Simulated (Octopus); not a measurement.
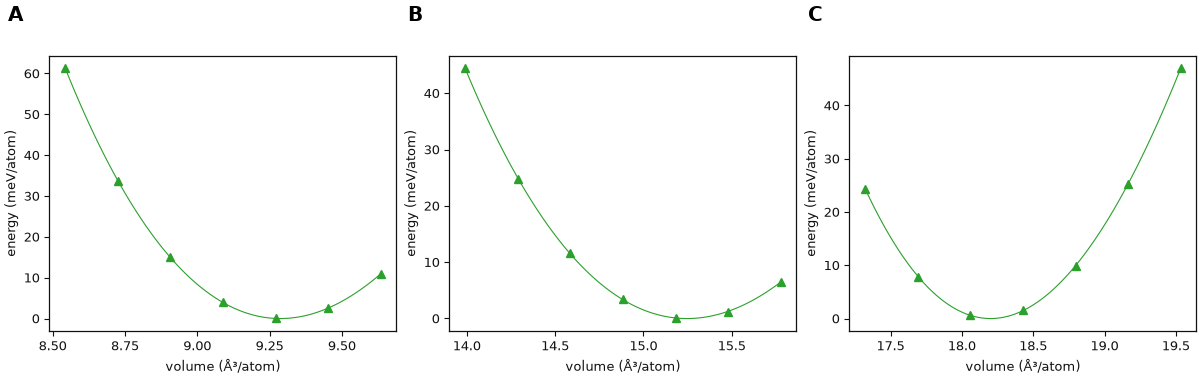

Each panel shows the energy against volume for one of these solids: MgRh, Pm-3m (No. 221); Nb, Im-3m (No. 229); NbB₂, P6/mmm (No. 191).

How it was computed, with Octopus 16.4: DFT on a real-space grid with pseudopotentials, no spin polarisation; energies at scaled volumes of the given cell, shape and fractions fixed, counted from the fit's minimum, third-order Birch-Murnaghan fit. Level: PBE.

Question: Which panel belongs to which solid?

Answer: A is NbB₂ (energy from 0.04 meV/atom to 61.28 meV/atom, V0 9.287 Å³/atom, B0 287 GPa); B is MgRh (energy from 0.05 meV/atom to 44.43 meV/atom, V0 15.25 Å³/atom, B0 119 GPa); C is Nb (energy from 0.67 meV/atom to 46.99 meV/atom, V0 18.2 Å³/atom, B0 171 GPa).

For NbB₂, limits of the calculation: shape and atomic fractions are frozen while scaling, which makes layered, chain and framework solids too stiff.

Cost: 24 timed runs behind this (PBE equation of state) needed 3.9 to 46 min of wall time each (median 4.3 min), on one thread of Arm Neoverse V1. The hosts were shared, so the times are rough.
